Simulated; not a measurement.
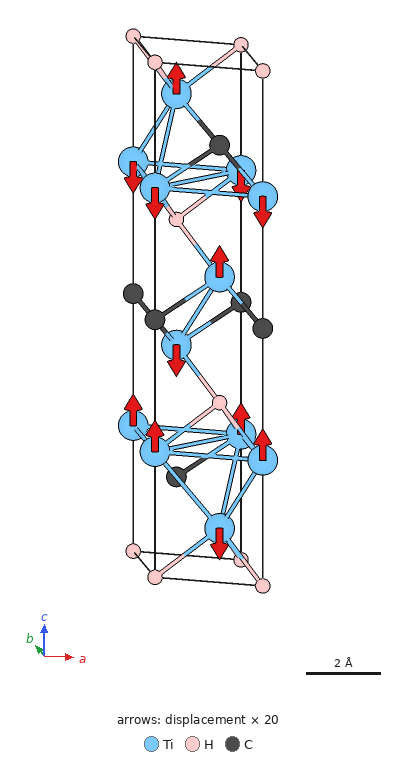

A symmetric starting cell of Ti2HC. The red arrows show how the atoms are displaced (without the part that the change of the cell carries along), magnified 20 times. Besides, the cell is strained by +6.4 % along c and −2.6 % across it (volume +1.0 %). Style: ball-and-stick. Shown: the conventional cell (3 times the calculation's cell), slightly off an axis. Lengths and directions refer to the drawn axes.

Level of theory: DFT LDA, scalar-relativistic, plane waves, PAW. Set-up: plane-wave cutoff 420 eV; k-point mesh 15 × 15 × 15; occupations gaussian; smearing width 0.1 eV; no spin polarisation.

Question: Describe the displacements and the computed response.

Answer: The Ti atoms are displaced by 0.05 Å relative to the cell. No relaxation follows. The starting cell wasn't computed here and needn't be at equilibrium, so the pressure needn't be due to the change alone. Some distances before and after: Ti–Ti 2.853 → 3.011 Å, Ti–Ti 3.097 → 3.016 Å, C–Ti 2.105 → 2.131 Å, H–Ti 2.202 → 2.187 Å. The space group stays R-3m (No. 166). The pressure is −13.5 GPa (not all of it need come from the change, since the unchanged cell can be under pressure at this level too). The principal stresses (compression positive) are −26.1 GPa along c and −7.2 GPa across it. The largest forces, 1.5 eV/Å, act on 2 Ti atoms of the calculation's cell. The forces point straight back along the displacements (cosine −1.00).

Cost: the LDA single point behind this (4 atoms in its input) took 11 s on one thread (processor not recorded). The command was `dft run input.yaml --threads 1 --pin off --max-ram 1331MiB --backend cpu --events-out ev --progress --plain --runs-dir out`. The program was a development build.
